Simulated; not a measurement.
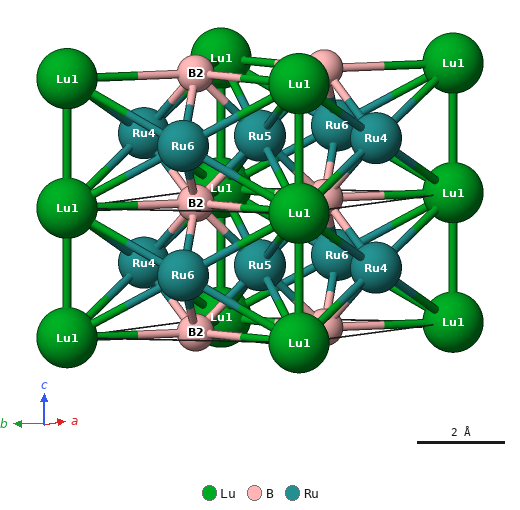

Figure 1. The structure (ball-and-stick view of the cell of the calculation, repeated 1 × 1 × 2, seen at an oblique angle; atoms are numbered from 1 in the order of the input). An atom can appear more than once, as a periodic image.

# LuRu3B2: density-of-states calculation (part 1 of 2)

- system: LuRu3B2 (P6/mmm, 6 atoms in the cell)
- method: DFT PBE0 form with exact-exchange fraction 0.4, scalar-relativistic, plane waves, PAW, no spin polarisation

The structure derives from an entry of the Crystallography Open Database. Figures and captions count atoms from 1; the log counts them from 0 in places.

## Log
```
Warning: output.stress: scf.convergence.dr2_threshold = 1e-7 eV (the SCF's general default) is looser than the 6e-10 eV advised for a printed stress (1e-10 eV for each atom of the cell: 6). What an SCF threshold leaves in a stress goes as its square root, and in the free energy as the threshold itself, and one threshold admits the most on a small cell: of the crystals measured, under no hybrid functional and no lock of the moments, on runs that ended without the residual-converged pass, on stresses that held no estimate of that error, the worst erred by over 100 MPa in a component at 1e-7 eV an atom and by under 5 at 1e-10. Set scf.convergence.dr2_threshold to 6e-10 eV or tighter. The threshold is an SCF's pass mark: one that does not reach it within its budget of iterations ends unconverged, or closes short of it on a stop that the run arms, and scf.convergence.dr2_threshold's page says what that costs each kind of run
Warning: output.stress: scf.exx.energy_threshold = 1e-6 eV is looser than the 6e-8 eV advised for a stress under a hybrid functional (1e-8 eV for each atom of the cell: 6). Every SCF of the exchange loop can meet its threshold on dr2 while the loop round them stops early: no threshold on dr2 bounds what that leaves in the stress. Set scf.exx.energy_threshold to 6e-8 eV or tighter. The threshold is the loop's pass mark: a loop that does not reach it within its budget of cycles ends unconverged, and scf.exx.energy_threshold's page has the law
Lu: projections on atomic orbitals take those of the free atom [Kr 4d10] 4f14 5s2 5p6 5d1 6s2, of charge +0.00 (hamiltonian.pseudopotentials.projection_atoms); the dataset's partial waves leave at most 5.1e-5 of an orbital's norm unspanned inside its sphere
scf.n_extra_bands = 17 over 40 filled bands (N_el = 79.0): the run solves 57 bands
Engine: dft, aarch64-unknown-linux-gnu
Pseudopotentials: kind: paw
Pseudopotential: Lu, paw, valence charge 25, recommended cutoff 420 eV (normal), Lu.paw
Pseudopotential: B, paw, valence charge 3, recommended cutoff 420 eV (normal), B.paw
Pseudopotential: Ru, paw, valence charge 16, recommended cutoff 420 eV (normal), Ru.paw
Functional definition: unnamed
  parameter a_1 = 0.4
  exchange = (1 - a_1)*pbe_x + a_1*exact_x
  correlation = pbe_c
Crystal: 6 atoms, lattice volume = 77.268 Å³
Basis set: ecut = 420 eV, 1517 PW (Γ), exchange–correlation on 80×80×48 points (8 copies of the dense FFT grid, shifted against one another)
Bands: 57, of which v1, the nominal top of the filled ones, is band 40 counted from 1 (39 counted from 0)
Symmetry: 24 space group operations
Space group: P6/mmm (ITA 191), of the structure as read, at distance tolerance 4.3e-5 Å
k-points: 16 of 96
Non-local potential: Lu, projectors of the file, l = 0: 3, l = 1: 2, l = 2: 2, l = 3: 3
Non-local potential: B, projectors of the file, l = 0: 2, l = 1: 2, l = 2: 1
Non-local potential: Ru, projectors of the file, l = 0: 3, l = 1: 2, l = 2: 2, l = 3: 1
PAW form: soft (Blöchl's): semilocal exchange-correlation on the pseudo side does not see the compensation charge
PAW frozen core: Lu, regenerated for the run's functional, and the local potential with it (the file was generated under x = pbe(κ = 0.804, μ = 0.2195149727645171), c = pbe(β = 0.06672455060314922))
PAW frozen core: B, regenerated for the run's functional, and the local potential with it (the file was generated under x = pbe(κ = 0.804, μ = 0.2195149727645171), c = pbe(β = 0.06672455060314922))
PAW frozen core: Ru, regenerated for the run's functional, and the local potential with it (the file was generated under x = pbe(κ = 0.804, μ = 0.2195149727645171), c = pbe(β = 0.06672455060314922))
PAW one-centre angular grid: Lu, 590 points (default); XC on 64 Gauss nodes
PAW one-centre angular grid: B, 110 points (default); XC on 64 Gauss nodes
PAW one-centre angular grid: Ru, 590 points (default); XC on 64 Gauss nodes
Initial density: superposition of atomic densities (neutral atoms: chi_scale 0, normalization atom), corrected by the library's trained network
Initial wavefunctions: pseudopotential atomic-orbital guess
Functional: x = pbe(κ = 0.804, μ = 0.2195149727645171), c = pbe(β = 0.06672455060314922), warm-up for x = 0.6 pbe(κ = 0.804, μ = 0.2195149727645171) + 0.4 exact, c = pbe(β = 0.06672455060314922)
SCF iter   1: F=—  HF=-32683.033028 eV  |F-HF|=—  |Δ(HF+E_count)|=         —  Δρ=4.14e-3  dr2=6.46e-3  ethr=1.77e-3  ⟨swp⟩=7.4  Hψ=3763  notcnv=1
preconditioner: auto → none  [insulator: Δε(μ)=0.092 eV  Ē_g=12.605 eV  σ=0.050 eV  W_gap=0.55  n_scr=32 (ndim 8)  ℏωp=30.8 eV  f_vac=0.000  D(μ)=5.56/eV (n_scr^D=68)]
SCF iter   2: F=—  HF=-32683.031855 eV  |F-HF|=—  |Δ(HF+E_count)|=   1.17e-3  Δρ=1.99e-3  dr2=1.32e-3  ethr=8.17e-6  ⟨swp⟩=4.7  Hψ=2458  notcnv=0  defer=6
SCF iter   3: F=—  HF=-32683.030473 eV  |F-HF|=—  |Δ(HF+E_count)|=   1.38e-3  Δρ=1.14e-3  dr2=2.62e-4  ethr=1.67e-6  ⟨swp⟩=4.1  Hψ=1951  notcnv=0  defer=1
iter 4 solved again at ethr=1.51e-8 eV; its pass at ethr=3.31e-7 eV (dr2=1.19e-5 eV) is discarded
SCF iter   4: F=—  HF=-32683.030495 eV  |F-HF|=—  |Δ(HF+E_count)|=   2.21e-5  Δρ=2.73e-4  dr2=1.20e-5  ethr=1.51e-8  ⟨swp⟩=3.1  Hψ=3240  notcnv=0
SCF iter   5: F=—  HF=-32683.030503 eV  |F-HF|=—  |Δ(HF+E_count)|=   7.71e-6  Δρ=2.93e-5  dr2=3.21e-7  ethr=1.51e-8  ⟨swp⟩=2.9  Hψ=1593  notcnv=0
SCF iter   6: F=—  HF=-32683.030503 eV  |F-HF|=—  |Δ(HF+E_count)|=   1.72e-7  Δρ=7.67e-6  dr2=9.81e-9  ethr=4.06e-10  ⟨swp⟩=3.9  Hψ=1921  notcnv=0
SCF iter   7: F=—  HF=-32683.030503 eV  |F-HF|=—  |Δ(HF+E_count)|=   1.09e-8  Δρ=1.47e-6  dr2=1.07e-9  ethr=1.24e-11  ⟨swp⟩=4.0  Hψ=2046  notcnv=0
SCF iter   8: F=-32683.030503 eV  HF=-32683.030503 eV  |F-HF|=7.28e-11  |Δ(HF+E_count)|=    0.00e0  Δρ=2.63e-7  dr2=4.95e-11  ethr=1.36e-12  ⟨swp⟩=2.4  Hψ=1556  notcnv=0
SCF 1 converged in 8 iterations: F = -32683.030503 eV  dr2 = 4.95e-11
  greatest PAW one-centre occupation: 0.998 electrons in one spin orbital (limit 2), on the Lu atom at site 0 (counted from 0), in its partial waves of l = 0
Initial density: handed on by an earlier stage of this run
Initial wavefunctions: those handed on with the density
Functional: x = 0.6 pbe(κ = 0.804, μ = 0.2195149727645171) + 0.4 exact, c = pbe(β = 0.06672455060314922)
Frozen-core exchange: fock
iter 1 solved again at ethr=2.02e-4 eV; its pass at ethr=1.00e-1 eV (dr2=1.59e-1 eV) is discarded
SCF iter   1: F=—  HF=-32686.172969 eV  |F-HF|=—  |Δ(HF+E_count)|=         —  Δρ=1.73e-2  dr2=2.57e-1  ethr=2.02e-4  ⟨swp⟩=4.4  Hψ=4246  notcnv=0
preconditioner: auto → Kerker (q_TF=auto, 2.738 Å⁻¹)  [metal: Δε(μ)=0.214 eV  Ē_g=17.579 eV  σ=0.050 eV  W_gap=0.50  n_scr=32 (ndim 8)  ℏωp=30.8 eV  f_vac=0.000  D(μ)=2.82/eV (n_scr^D=26)]
SCF iter   2: F=—  HF=-32686.001639 eV  |F-HF|=—  |Δ(HF+E_count)|=   1.71e-1  Δρ=9.32e-3  dr2=1.53e-1  ethr=2.02e-4  ⟨swp⟩=4.0  Hψ=2245  notcnv=0
preconditioner: auto → none  [insulator: Δε(μ)=0.225 eV  Ē_g=17.116 eV  σ=0.050 eV  W_gap=0.50  n_scr=32 (ndim 8)  ℏωp=30.8 eV  f_vac=0.000  D(μ)=2.82/eV (n_scr^D=26)]
SCF iter   3: F=—  HF=-32685.955253 eV  |F-HF|=—  |Δ(HF+E_count)|=   4.64e-2  Δρ=6.32e-3  dr2=6.83e-2  ethr=1.20e-4  ⟨swp⟩=4.0  Hψ=2255  notcnv=0
SCF iter   4: F=—  HF=-32685.947119 eV  |F-HF|=—  |Δ(HF+E_count)|=   8.13e-3  Δρ=2.27e-3  dr2=4.99e-2  ethr=3.65e-5  ⟨swp⟩=3.0  Hψ=1967  notcnv=0
SCF iter   5: F=—  HF=-32685.945922 eV  |F-HF|=—  |Δ(HF+E_count)|=   1.20e-3  Δρ=8.01e-4  dr2=4.38e-2  ethr=4.76e-6  ⟨swp⟩=3.1  Hψ=1638  notcnv=0
SCF iter   6: F=—  HF=-32685.945834 eV  |F-HF|=—  |Δ(HF+E_count)|=   8.85e-5  Δρ=2.57e-4  dr2=4.28e-2  ethr=3.77e-7  ⟨swp⟩=3.9  Hψ=1669  notcnv=0
SCF iter   7: F=—  HF=-32685.945834 eV  |F-HF|=—  |Δ(HF+E_count)|=   4.11e-7  Δρ=3.76e-5  dr2=8.04e-7  ethr=1.79e-8  ⟨swp⟩=4.0  Hψ=2221  notcnv=0
SCF iter   8: F=-32685.945833 eV  HF=-32685.945833 eV  |F-HF|=1.54e-7  |Δ(HF+E_count)|=   5.00e-7  Δρ=9.45e-6  dr2=1.94e-8  ethr=1.02e-9  ⟨swp⟩=4.0  Hψ=2276  notcnv=0
SCF 2 converged in 8 iterations: F = -32685.945833 eV  dr2 = 1.94e-8
  greatest PAW one-centre occupation: 0.999 electrons in one spin orbital (limit 2), on the Ru atom at site 5 (counted from 0), in its partial waves of l = 0
hybrid outer 1: dexx = +1.290e-1 eV, tail = 3.35e-1 eV
Frozen-core exchange: fock
SCF iter   1: F=—  HF=-32686.118377 eV  |F-HF|=—  |Δ(HF+E_count)|=         —  Δρ=5.61e-3  dr2=6.21e-2  ethr=2.12e-3  ⟨swp⟩=2.2  Hψ=1828  notcnv=0
preconditioner: auto → none  [insulator: Δε(μ)=0.081 eV  Ē_g=17.324 eV  σ=0.050 eV  W_gap=0.63  n_scr=32 (ndim 8)  ℏωp=30.8 eV  f_vac=0.000  D(μ)=2.70/eV (n_scr^D=26)]
SCF iter   2: F=—  HF=-32686.111986 eV  |F-HF|=—  |Δ(HF+E_count)|=   6.39e-3  Δρ=1.26e-3  dr2=2.42e-2  ethr=2.12e-5  ⟨swp⟩=3.9  Hψ=2053  notcnv=0
preconditioner: auto → Kerker (q_TF=auto, 2.738 Å⁻¹)  [metal: Δε(μ)=0.045 eV  Ē_g=17.311 eV  σ=0.050 eV  W_gap=0.46  n_scr=32 (ndim 8)  ℏωp=30.8 eV  f_vac=0.000  D(μ)=2.98/eV (n_scr^D=26)]
SCF iter   3: F=—  HF=-32686.111701 eV  |F-HF|=—  |Δ(HF+E_count)|=   2.85e-4  Δρ=6.64e-4  dr2=2.45e-2  ethr=1.26e-6  ⟨swp⟩=3.4  Hψ=1721  notcnv=0
SCF iter   4: F=—  HF=-32686.111656 eV  |F-HF|=—  |Δ(HF+E_count)|=   4.54e-5  Δρ=7.32e-5  dr2=2.30e-2  ethr=1.36e-7  ⟨swp⟩=3.0  Hψ=1601  notcnv=0
SCF iter   5: F=—  HF=-32686.111656 eV  |F-HF|=—  |Δ(HF+E_count)|=   9.27e-8  Δρ=1.89e-5  dr2=2.43e-7  ethr=3.63e-9  ⟨swp⟩=4.0  Hψ=2359  notcnv=0
SCF iter   6: F=—  HF=-32686.111656 eV  |F-HF|=—  |Δ(HF+E_count)|=   1.17e-7  Δρ=8.08e-6  dr2=4.06e-8  ethr=3.08e-10  ⟨swp⟩=4.0  Hψ=2258  notcnv=0
SCF iter   7: F=-32686.111655 eV  HF=-32686.111655 eV  |F-HF|=7.09e-9  |Δ(HF+E_count)|=   2.79e-8  Δρ=2.92e-6  dr2=3.28e-9  ethr=5.14e-11  ⟨swp⟩=4.0  Hψ=2094  notcnv=0
SCF 3 converged in 7 iterations: F = -32686.111655 eV  dr2 = 3.28e-9
  Residual-converged pass: ⟨swp⟩=3.6  Hψ=1739  notcnv=0  max |occ|·‖R‖ = 2.4e-6 eV (tolerance 2.4e-6 eV)  dr2=3.28e-9  dr2_onsite=6.16e-9  max |Δocc| = 1.5e-11
hybrid outer 2: dexx = +2.762e-2 eV, tail = 1.98e-1 eV, Δε = 2.07e-1 eV (about 4.55e-1 eV left of the loop's levels)
Frozen-core exchange: fock
SCF iter   1: F=—  HF=-32686.155427 eV  |F-HF|=—  |Δ(HF+E_count)|=         —  Δρ=2.78e-3  dr2=6.34e-2  ethr=1.26e-3  ⟨swp⟩=2.0  Hψ=1824  notcnv=0
preconditioner: auto → none  [insulator: Δε(μ)=0.071 eV  Ē_g=17.318 eV  σ=0.050 eV  W_gap=0.68  n_scr=32 (ndim 8)  ℏωp=30.8 eV  f_vac=0.000  D(μ)=2.20/eV (n_scr^D=8)]
SCF iter   2: F=—  HF=-32686.154335 eV  |F-HF|=—  |Δ(HF+E_count)|=   1.09e-3  Δρ=6.80e-4  dr2=4.87e-2  ethr=3.95e-6  ⟨swp⟩=3.0  Hψ=1620  notcnv=0
SCF iter   3: F=—  HF=-32686.154300 eV  |F-HF|=—  |Δ(HF+E_count)|=   3.47e-5  Δρ=3.63e-4  dr2=9.67e-5  ethr=2.39e-7  ⟨swp⟩=4.0  Hψ=1879  notcnv=0
SCF iter   4: F=—  HF=-32686.154276 eV  |F-HF|=—  |Δ(HF+E_count)|=   2.37e-5  Δρ=9.29e-5  dr2=3.35e-6  ethr=1.22e-7  ⟨swp⟩=2.6  Hψ=1564  notcnv=0
SCF iter   5: F=—  HF=-32686.154276 eV  |F-HF|=—  |Δ(HF+E_count)|=   6.81e-7  Δρ=1.98e-5  dr2=1.26e-7  ethr=4.24e-9  ⟨swp⟩=4.0  Hψ=2214  notcnv=0
SCF iter   6: F=-32686.154276 eV  HF=-32686.154276 eV  |F-HF|=0.00e0  |Δ(HF+E_count)|=   2.24e-8  Δρ=3.31e-6  dr2=2.38e-9  ethr=1.59e-10  ⟨swp⟩=4.0  Hψ=2185  notcnv=0
SCF 4 converged in 6 iterations: F = -32686.154276 eV  dr2 = 2.38e-9
  Residual-converged pass: ⟨swp⟩=4.0  Hψ=2258  notcnv=0  max |occ|·‖R‖ = 2.4e-6 eV (tolerance 2.4e-6 eV)  dr2=2.39e-9  dr2_onsite=1.79e-9  max |Δocc| = 1.3e-10
hybrid outer 3: dexx = +1.632e-2 eV, tail = 1.46e-1 eV, Δε = 6.39e-1 eV (about 2.03e0 eV left of the loop's levels), ΔF = 1.62e-17 eV/Å (tail 3.62e-16)
Frozen-core exchange: fock
SCF iter   1: F=—  HF=-32686.182057 eV  |F-HF|=—  |Δ(HF+E_count)|=         —  Δρ=2.18e-3  dr2=3.58e-3  ethr=8.68e-4  ⟨swp⟩=2.0  Hψ=1824  notcnv=0
preconditioner: auto → none  [insulator: Δε(μ)=0.455 eV  Ē_g=17.326 eV  σ=0.050 eV  W_gap=0.72  n_scr=32 (ndim 8)  ℏωp=30.8 eV  f_vac=0.000  D(μ)=1.57/eV (n_scr^D=6)]
SCF iter   2: F=—  HF=-32686.181454 eV  |F-HF|=—  |Δ(HF+E_count)|=   6.02e-4  Δρ=6.02e-4  dr2=2.05e-3  ethr=1.92e-6  ⟨swp⟩=2.8  Hψ=1577  notcnv=0
SCF iter   3: F=—  HF=-32686.181428 eV  |F-HF|=—  |Δ(HF+E_count)|=   2.66e-5  Δρ=2.59e-4  dr2=2.04e-3  ethr=1.22e-7  ⟨swp⟩=3.0  Hψ=1898  notcnv=0
SCF iter   4: F=—  HF=-32686.181412 eV  |F-HF|=—  |Δ(HF+E_count)|=   1.58e-5  Δρ=5.29e-5  dr2=1.95e-3  ethr=8.24e-8  ⟨swp⟩=3.0  Hψ=1630  notcnv=0
SCF iter   5: F=—  HF=-32686.181412 eV  |F-HF|=—  |Δ(HF+E_count)|=   1.36e-7  Δρ=7.70e-6  dr2=2.03e-8  ethr=8.46e-10  ⟨swp⟩=4.1  Hψ=2497  notcnv=0
SCF iter   6: F=-32686.181412 eV  HF=-32686.181412 eV  |F-HF|=1.33e-9  |Δ(HF+E_count)|=   8.24e-9  Δρ=1.67e-6  dr2=1.59e-9  ethr=2.57e-11  ⟨swp⟩=4.0  Hψ=2343  notcnv=0
SCF 5 converged in 6 iterations: F = -32686.181412 eV  dr2 = 1.59e-9
  Residual-converged pass: ⟨swp⟩=3.8  Hψ=1607  notcnv=0  max |occ|·‖R‖ = 2.4e-6 eV (tolerance 2.4e-6 eV)  dr2=1.58e-9  dr2_onsite=1.44e-9  max |Δocc| = 2.3e-12
hybrid outer 4: dexx = +1.037e-2 eV, tail = 3.39e-2 eV, Δε = 5.40e-1 eV (about 9.74e-1 eV left of the loop's levels), ΔF = 1.39e-17 eV/Å (tail 8.33e-17)
Frozen-core exchange: fock
SCF iter   1: F=—  HF=-32686.193323 eV  |F-HF|=—  |Δ(HF+E_count)|=         —  Δρ=7.01e-4  dr2=6.75e-3  ethr=4.29e-5  ⟨swp⟩=2.4  Hψ=1832  notcnv=0
preconditioner: auto → none  [insulator: Δε(μ)=0.064 eV  Ē_g=17.336 eV  σ=0.050 eV  W_gap=0.52  n_scr=32 (ndim 8)  ℏωp=30.8 eV  f_vac=0.000  D(μ)=1.06/eV (n_scr^D=6)]
SCF iter   2: F=—  HF=-32686.193280 eV  |F-HF|=—  |Δ(HF+E_count)|=   4.30e-5  Δρ=2.23e-4  dr2=6.79e-3  ethr=1.27e-7  ⟨swp⟩=3.0  Hψ=1611  notcnv=0
SCF iter   3: F=—  HF=-32686.193276 eV  |F-HF|=—  |Δ(HF+E_count)|=   4.04e-6  Δρ=4.63e-5  dr2=2.46e-6  ethr=1.30e-8  ⟨swp⟩=3.0  Hψ=1852  notcnv=0
SCF iter   4: F=—  HF=-32686.193275 eV  |F-HF|=—  |Δ(HF+E_count)|=   5.63e-7  Δρ=1.37e-5  dr2=4.73e-8  ethr=3.11e-9  ⟨swp⟩=3.1  Hψ=1679  notcnv=0
SCF iter   5: F=-32686.193275 eV  HF=-32686.193275 eV  |F-HF|=2.92e-9  |Δ(HF+E_count)|=   1.10e-8  Δρ=2.56e-6  dr2=2.79e-9  ethr=5.98e-11  ⟨swp⟩=4.0  Hψ=2332  notcnv=0
SCF 6 converged in 5 iterations: F = -32686.193275 eV  dr2 = 2.79e-9
  Residual-converged pass: ⟨swp⟩=4.0  Hψ=1912  notcnv=0  max |occ|·‖R‖ = 2.4e-6 eV (tolerance 2.4e-6 eV)  dr2=2.81e-9  dr2_onsite=2.69e-9  max |Δocc| = 4.7e-13
hybrid outer 5: dexx = +2.426e-3 eV, tail = 1.79e-2 eV, Δε = 2.57e-1 eV (about 8.93e-1 eV left of the loop's levels), ΔF = 9.25e-18 eV/Å (tail 1.83e-16)
Frozen-core exchange: fock
SCF iter   1: F=—  HF=-32686.197495 eV  |F-HF|=—  |Δ(HF+E_count)|=         —  Δρ=5.60e-4  dr2=6.45e-3  ethr=8.60e-5  ⟨swp⟩=2.0  Hψ=1824  notcnv=0
preconditioner: auto → none  [insulator: Δε(μ)=0.300 eV  Ē_g=17.338 eV  σ=0.050 eV  W_gap=0.84  n_scr=32 (ndim 8)  ℏωp=30.8 eV  f_vac=0.000  D(μ)=1.08/eV (n_scr^D=6)]
SCF iter   2: F=—  HF=-32686.197463 eV  |F-HF|=—  |Δ(HF+E_count)|=   3.16e-5  Δρ=1.62e-4  dr2=4.95e-6  ethr=9.06e-8  ⟨swp⟩=2.6  Hψ=1568  notcnv=0
SCF iter   3: F=—  HF=-32686.197461 eV  |F-HF|=—  |Δ(HF+E_count)|=   2.40e-6  Δρ=1.82e-5  dr2=6.28e-8  ethr=6.27e-9  ⟨swp⟩=3.0  Hψ=1770  notcnv=0
SCF iter   4: F=—  HF=-32686.197461 eV  |F-HF|=—  |Δ(HF+E_count)|=   1.47e-8  Δρ=4.08e-6  dr2=1.30e-8  ethr=7.94e-11  ⟨swp⟩=4.0  Hψ=2455  notcnv=0
SCF iter   5: F=-32686.197461 eV  HF=-32686.197461 eV  |F-HF|=9.02e-10  |Δ(HF+E_count)|=   2.90e-9  Δρ=1.52e-6  dr2=1.44e-9  ethr=1.64e-11  ⟨swp⟩=3.0  Hψ=1804  notcnv=0
SCF 7 converged in 5 iterations: F = -32686.197461 eV  dr2 = 1.44e-9
  Residual-converged pass: ⟨swp⟩=3.7  Hψ=1941  notcnv=0  max |occ|·‖R‖ = 2.4e-6 eV (tolerance 2.4e-6 eV)  dr2=1.37e-9  dr2_onsite=5.89e-10  max |Δocc| = 1.1e-12
  greatest PAW one-centre occupation: 0.999 electrons in one spin orbital (limit 2), on the Ru atom at site 3 (counted from 0), in its partial waves of l = 0
hybrid outer 6: dexx = +1.648e-3 eV, tail = 1.47e-2 eV, Δε = 1.68e-1 eV (about 5.66e-1 eV left of the loop's levels), ΔF = 1.39e-17 eV/Å (tail 2.66e-16)
Frozen-core exchange: fock
SCF iter   1: F=—  HF=-32686.201150 eV  |F-HF|=—  |Δ(HF+E_count)|=         —  Δρ=4.90e-4  dr2=1.30e-4  ethr=7.06e-5  ⟨swp⟩=2.0  Hψ=1824  notcnv=0
preconditioner: auto → none  [insulator: Δε(μ)=0.302 eV  Ē_g=17.339 eV  σ=0.050 eV  W_gap=0.92  n_scr=32 (ndim 8)  ℏωp=30.8 eV  f_vac=0.000  D(μ)=1.08/eV (n_scr^D=6)]
SCF iter   2: F=-32686.201119 eV  HF=-32686.201123 eV  |F-HF|=3.91e-6  |Δ(HF+E_count)|=   2.67e-5  Δρ=1.65e-4  dr2=7.40e-5  ethr=7.18e-8  ⟨swp⟩=2.6  Hψ=1563  notcnv=0
SCF 8 stopped early in 2 iterations: F = -32686.201119 eV  dr2 = 7.40e-5
hybrid outer 7: dexx = +9.586e-4 eV, tail = 1.99e-1 eV, Δε = 1.71e-1 eV (about 3.39e1 eV left of the loop's levels)
Frozen-core exchange: fock
```

The run behind this (6 atoms in its input) needed 31 s of wall time on 8 threads of Arm Neoverse V2, with a peak memory of 2 GiB. The command was `dft run input.yaml --threads 8 --pin off --max-ram 12288MiB --backend cpu --events-out ev --progress --plain --runs-dir out`. The host was shared, so the time is rough. The program was a development build.
